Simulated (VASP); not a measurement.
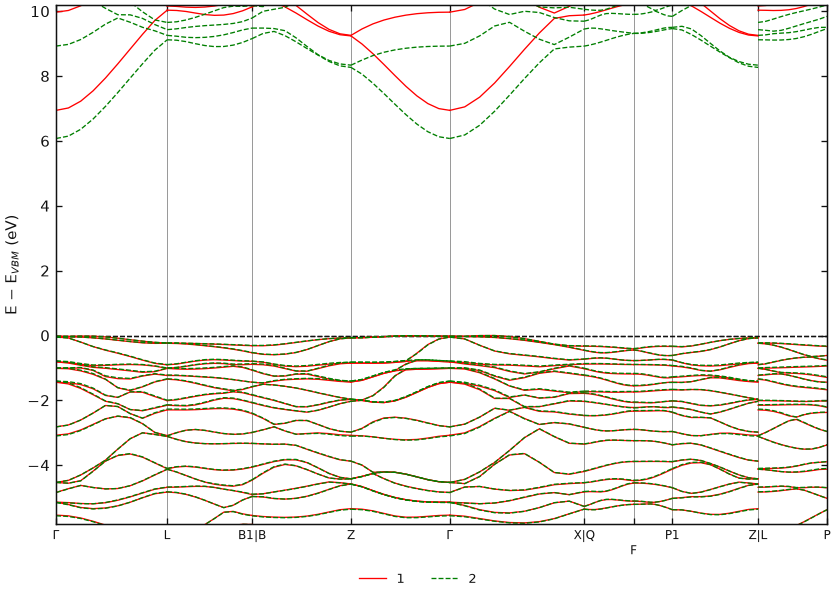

Band structures of Al₂O₃, space group R-3 (No. 148), 10 atoms in the primitive cell (a = 4.798 Å, c = 13.388 Å (hexagonal axes)), by two methods on the same cell. Each is counted from its own valence-band top.

Which curve is which? The methods: r2SCAN, AM05.

Answer. 1 is r2SCAN; 2 is AM05. r2SCAN gives a gap of 6.95 eV along the path and AM05 gives a gap of 6.08 eV along the path.

Settings. r2SCAN: VASP PAW PBE potentials, release 64 (Al, O), no spin polarisation, no spin-orbit coupling, 7×7×7 k mesh, 520 eV cutoff, Fermi-Dirac smearing of 0.05 eV (VASP 6.6.1). AM05: VASP PAW PBE potentials, release 64 (Al, O), no spin polarisation, no spin-orbit coupling, 5×5×5 k mesh, 520 eV cutoff, Fermi-Dirac smearing of 0.05 eV (VASP).

In reduced coordinates of the cell that was run, L is (0.5, 0, 0), B1 is (0.5, 0.231, −0.231), B is (0.769, 0.5, 0.231), Z is (0.5, 0.5, 0.5), X is (0.365, 0, −0.365), Q is (0.635, 0.365, 0), F is (0.5, 0.5, 0), P1 is (0.635, 0.635, 0.231) and P is (0.769, 0.365, 0.365). The PAW data sets were made with another functional. LDA, GGA and most meta-GGA functionals understate gaps. The usual form of Al2O3 is corundum.

Wall times with 10 atoms in the input: AM05 band structure, 4.5 min on one MPI rank of Intel Xeon Platinum 8375C (Ice Lake); r2SCAN band structure, 17 min on one MPI rank of Intel Xeon Platinum 8488C (Sapphire Rapids). Launch command: `mpirun -np 1 vasp_std > vasp.out`. This isn't a like-for-like benchmark. The hosts were shared, so the times are rough.
